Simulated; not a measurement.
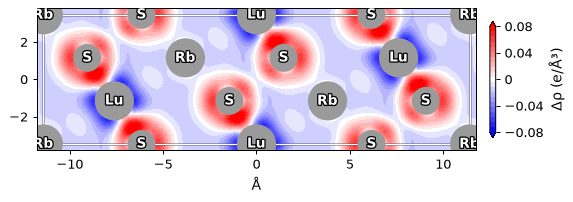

RbLuS2. Deformation density (self-consistent density less superposed neutral spherical atoms): a map on the (110) plane of the conventional cell, with grey discs over the atomic cores. Cores are masked to 1.0 Å (Rb), 1.0 Å (Lu) and 0.7 Å (S).

Space group R-3m.

Method: DFT PBE, scalar-relativistic, plane waves, PAW.

Core electrons are frozen (PAW), so the fields are smoothed inside the atomic spheres.

> Describe the bonding charge.

Lu–S (2.72 Å): Δρ is +0.06 e/Å³ at the midpoint. Rb–S (3.29 Å): Δρ is +0.006 e/Å³ at the midpoint, so little or no bond charge builds up halfway. Over the whole cell, outside the masked cores, the largest gain, 0.1 e/Å³, lies 1.0 Å from a sulfur nucleus, and the largest loss lies at the edge of the masked core of Lu. In all about 0.25 e an atom is rearranged against the free atoms. Bader charges: Rb +0.78, Lu +1.93 and S −1.35 e.

Run time: 2.1 min on 1 thread of Arm Neoverse N1, with other jobs on the host, peak memory 0.72 GiB.
